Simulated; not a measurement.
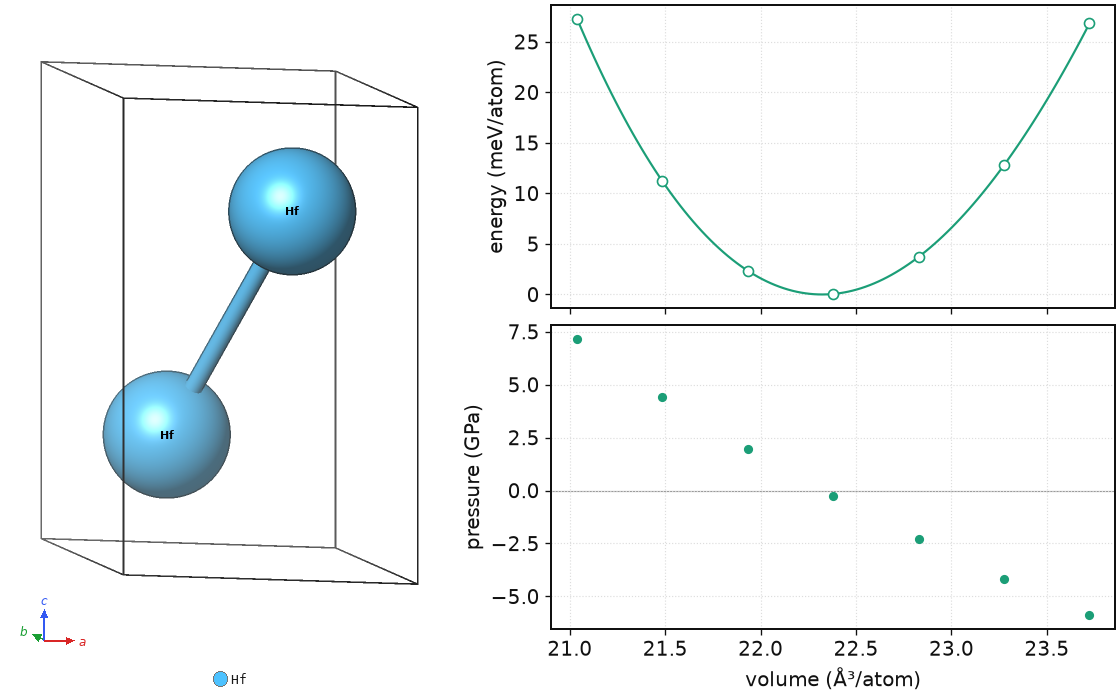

The plot gives the computed energy and pressure against volume for Hf, space group P6_3/mmc (No. 194). The conventional cell is drawn beside the plot.

Cell as given: a = 3.197 Å, b = 3.197 Å, c = 5.058 Å, α = 90.00°, β = 90.00°, γ = 120.00°; 2 atoms.

Calculation: plane-wave DFT, no spin polarisation; energies at scaled volumes of the given cell, shape and fractions fixed, counted from the fit's minimum, third-order Birch-Murnaghan fit. Level: r2SCAN.

- k mesh: 10×10×5
- occupations: Fermi–Dirac
- smearing width: 0.05 eV
- potentials: built-in PAW
- wave cutoff: 500 eV
- density cutoff: 2000 eV

**How stiff is the solid, and where is its volume at rest?**

A third-order Birch–Murnaghan fit gives V0 = 22.32 Å³/atom, B0 = 108 GPa and B′ = 3.8.

**How does the pressure vary with volume?**

It falls from 7.15 GPa at volume 21.04 Å³/atom to −5.88 GPa at 23.72 Å³/atom, and changes sign near 22.32 Å³/atom.

Limits of the calculation: the atomic fractions, and in a volume scan the shape, are frozen while scaling, which makes layered, chain and framework solids too stiff.

Cost: the r2SCAN equation of state behind this (2 atoms in its input) took 29 s on 2 threads of Arm Neoverse V1. The host was shared, and the program was a development build.
